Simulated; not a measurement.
System: LaP.

The calculation's input:

```
crystal:
  lattice:
    - [0.0, 3.0125, 3.0125]
    - [3.0125, 0.0, 3.0125]
    - [3.0125, 3.0125, 0.0]
  atoms:
    - { symbol: La, position: [0.0, 0.0, 0.0] }
    - { symbol: P, position: [0.5, 0.5, 0.5] }
hamiltonian:
  xc: pbesol
  pseudopotentials: { kind: paw }
kpoints:
  mp_grid: { grid: [8, 8, 8] }
  band_path:
    path:
      - [[0.0, 0.0, 0.0], [0.5, 0.0, 0.5], [0.5, 0.25, 0.75], [0.375, 0.375, 0.75], [0.0, 0.0, 0.0], [0.5, 0.5, 0.5], [0.625, 0.25, 0.625], [0.5, 0.25, 0.75], [0.5, 0.5, 0.5], [0.375, 0.375, 0.75]]
      - [[0.625, 0.25, 0.625], [0.5, 0.0, 0.5]]
    npoints: 14
scf:
  occupations: { method: fermi_dirac, width: 0.05 }
  n_extra_bands: 6
output:
  forces: true
  stress: true
  eigenvalues: true
  fatbands: false
  write_density: true
  write_potential: true
  elf: true
  volumetric_format: npy
```

Run with:

```sh
dft run input.yaml --threads 2 --pin off --max-ram 5632MiB --backend cpu --events-out ev --progress --plain --runs-dir out
```

Below, planes, directions and counts refer to the conventional cell (a = 6.03 Å, b = 6.03 Å, c = 6.03 Å, α = 90.00°, β = 90.00°, γ = 90.00°).

Space group Fm-3m.

Method: Kohn-Sham DFT of a periodic cell, PBEsol, built-in PAW.

What will maps of the valence pseudo-density and electron localisation function show?

La–P (3.01 Å): the density is about 0.24 e/Å³ at the midpoint; the ELF peaks at about 0.85 in the valence shell of P, 0.9 Å from its nucleus, and drops to about 0.20 between the two atoms.

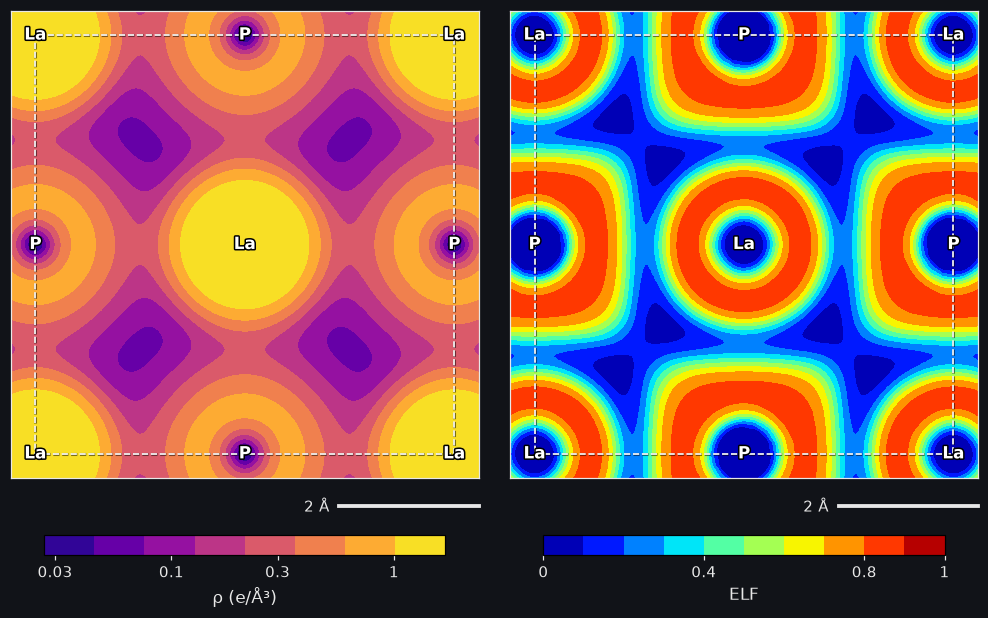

Computed valence pseudo-density and electron localisation function on the (100) plane of the conventional cell, in this order. 

Core electrons are frozen (PAW), and the valence fields are smoothed inside the atomic spheres.

The PBEsol band structure behind this (2 atoms in its input) took 0.76 s of wall time on 2 threads of AMD EPYC 9R45 (Zen 5), with a peak memory of 0.41 GiB. The host was shared, so the time is rough. The program was a development build.
